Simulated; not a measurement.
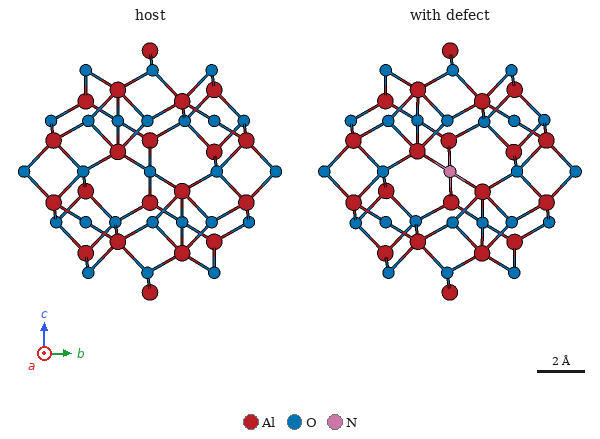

Left: perfect Al$_{2}$O$_{3}$. Right: the same region with one point defect, after relaxing the atoms in a supercell of 40 sites. A ball-and-stick model of the atoms within 5.4 Å of one point, in a slice 4.2 Å thick across the line of sight, seen along the a axis.

Method: DFT, PBE, plane-wave PAW, default files, scalar-relativistic. (plane-wave cutoff 420 eV; k-point mesh 3 × 3 × 3; occupations fermi dirac; smearing width 0.01 eV; collinear spin) The axes drawn are those of the host's conventional cell.

Which defect is it?

Answer. An oxygen atom is replaced by nitrogen.

The charge state of the cell is 0.

How does the lattice respond?

Answer. In the host the O atom has 4 Al at 1.85 to 1.97 Å; the N atom ends with 4 Al at 1.88 to 2.01 Å. Of the host's atoms, an aluminium atom moves furthest from its site, by 0.05 Å. The cell's net moment is 1.00 μB. Relaxing the atoms from the host's sites lowers the energy by 0.13 eV.

Limits of the set-up: the periodic images lie only 7.0 Å apart, so the values are limited by the cell's size.

A run of the calculation behind this (40 atoms in its input) took 2 min of wall time on 4 threads of Arm Neoverse V2, with a peak memory of 1.7 GiB. Launch command: `dft run input.yaml --threads 4 --pin off --max-ram 8192MiB --backend cpu --events-out ev --progress --plain --runs-dir out`. The machine was shared with other jobs. The program was a development build.
